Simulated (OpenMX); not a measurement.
# A series of single points on TiAl

System: TiAl (P4/mmm, 2 atoms in the cell).
Method: Kohn-Sham DFT of a periodic cell, PBE, OpenMX 2013 PBE set, no spin polarisation (OpenMX 3.8.5).

The 7 runs differ only in the geometry, by an even scaling of the cell at fixed fractional positions. The structure derives from an entry of the Crystallography Open Database.

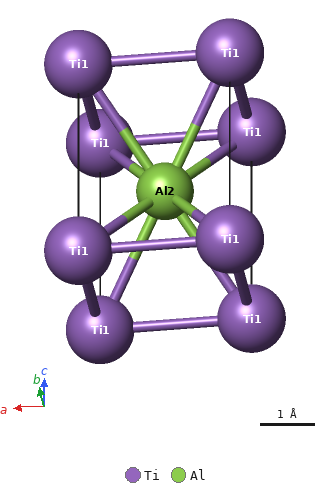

Figure 1. The structure of run 4 (ball-and-stick view of the cell of the calculation, seen at an oblique angle; atoms are numbered from 1 in the order of the input).

## Input of run 4
```
System.CurrrentDirectory             ./
System.Name                          TiAl
DATA.PATH                            ./DFT_DATA13
level.of.stdout                      1
level.of.fileout                     0
Species.Number                       2
<Definition.of.Atomic.Species
  Ti  Ti7.0-s3p2d2           Ti_PBE13
  Al  Al7.0-s2p2d1           Al_PBE13
Definition.of.Atomic.Species>

Atoms.Number                         2
Atoms.SpeciesAndCoordinates.Unit     FRAC
<Atoms.SpeciesAndCoordinates
    1  Ti    0.0000000000    0.0000000000    0.0000000000   6.000  6.000
    2  Al    0.5000000000    0.5000000000    0.5000000000   1.500  1.500
Atoms.SpeciesAndCoordinates>

Atoms.UnitVectors.Unit               Ang
<Atoms.UnitVectors
     2.8373000000    0.0000000000    0.0000000000
     0.0000000000    2.8373000000    0.0000000000
     0.0000000000    0.0000000000    4.0591000000
Atoms.UnitVectors>

scf.XcType                           GGA-PBE
scf.SpinPolarization                 off
scf.ElectronicTemperature            580.226
scf.energycutoff                     400.0
scf.maxIter                          100
scf.EigenvalueSolver                 band
scf.Kgrid                            9 9 7
scf.Mixing.Type                      rmm-diisk
scf.Init.Mixing.Weight               0.05
scf.Min.Mixing.Weight                0.001
scf.Max.Mixing.Weight                0.3
scf.Mixing.History                   25
scf.Mixing.StartPulay                8
scf.criterion                        1.0e-8
scf.stress.tensor                    on
MD.Type                              nomd
```

Command:
```bash
openmx TiAl.dat -nt 1 > TiAl.std
```

Run 2 has the same physical settings and fractional positions; its lattice vectors (Å) are:
```
   2.798953    0.000000    0.000000
   0.000000    2.798953    0.000000
   0.000000    0.000000    4.004241
```

## Results, with one run withheld

```tsv
run	volume per atom (Å³)	free energy per atom, from the lowest run given (meV)
1	15.358	18.01
2	15.685	?
3	16.012	0.74
4	16.338	0.00
5	16.665	3.87
6	16.992	11.84
7	17.319	23.65
```

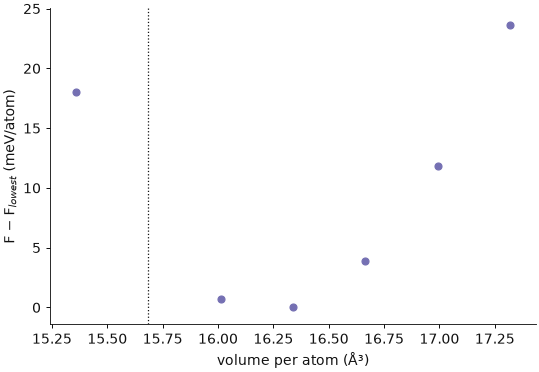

Figure 2. Free energy per atom of the runs given; the dotted line marks run 2.

Estimate the energy of run 2 from the others.

A cubic polynomial in V^(−2/3) (the Birch–Murnaghan form), fitted to the 6 runs given, misses them by at most 0.02 meV per atom. With x = V^(−2/3) − 0.15476 Å⁻², it reads F = 0.59739 − 1379.9 x + 5.4157e+05 x² − 63970 x³ (meV per atom). At run 2 it gives 6.57 meV per atom, and the run itself gives 6.60. The fit has its minimum at 16.224 Å³ per atom, where V d²F/dV² gives 116 GPa. Cell shape and fractional positions are held, so this is the stiffness under even scaling; the relaxed bulk modulus wasn't computed.

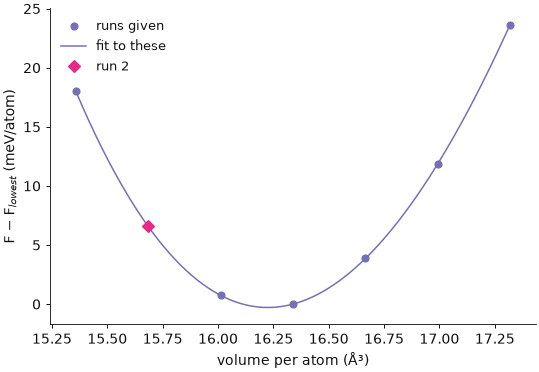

Figure 3. The fit and the withheld run.

## Some lines of the output (run 2)
```
[...]
  Cell_Volume =    211.693735871567 (Bohr^3)
        Total energy (Hartree) at MD = 1
   kloop=0
   kloop=1
   kloop=283
```

Notes: With a small basis of atomic orbitals these values can differ much from converged plane-wave results.

Timing: 7 timed runs behind this (PBE single point; inputs of 2 atoms) took 1.7 to 2.3 min of wall time each (median 1.9 min), on one thread of Arm Neoverse N1. The hosts were shared, so the times are rough.
